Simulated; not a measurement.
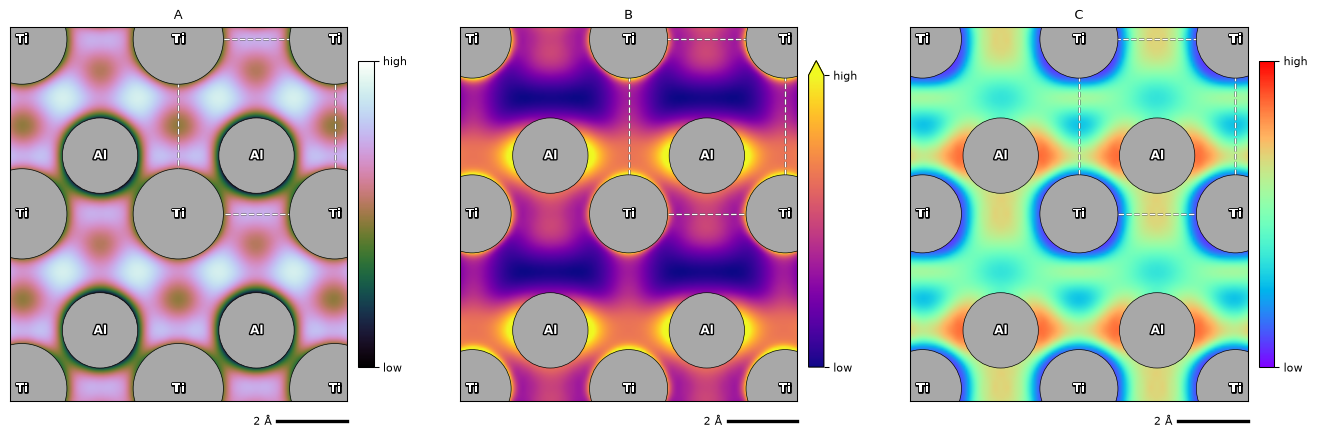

TiAl: 3 fields on the (110) plane of the conventional cell, with unlabelled colour scales. Grey discs cover the atomic cores.

Space group P-6m2; a cell that goes back to a database of computed crystals (as listed there, or changed since), not necessarily the ambient phase; computed without spin polarisation.

The calculation used DFT r2SCAN, scalar-relativistic, plane waves, PAW.

Q: The panels show electron localisation function, electrostatic potential energy of an electron and valence pseudo-density in some order. Assign them.

A: Panel A: electrostatic potential energy of an electron (low next to the atoms, rising into the space between them). Panel B: valence pseudo-density. Panel C: electron localisation function. From the grid: Ti–Al (2.81 Å): the density is about 0.21 e/Å³ at the midpoint; the ELF is about 0.40 at the midpoint.

Cost: the r2SCAN single point behind this (2 atoms in its input) took 1.7 min of wall time on one thread of Intel Xeon at 2.5 GHz (Skylake/Cascade Lake), with a peak memory of 0.68 GiB. The host was shared with other jobs. The program was a development build.
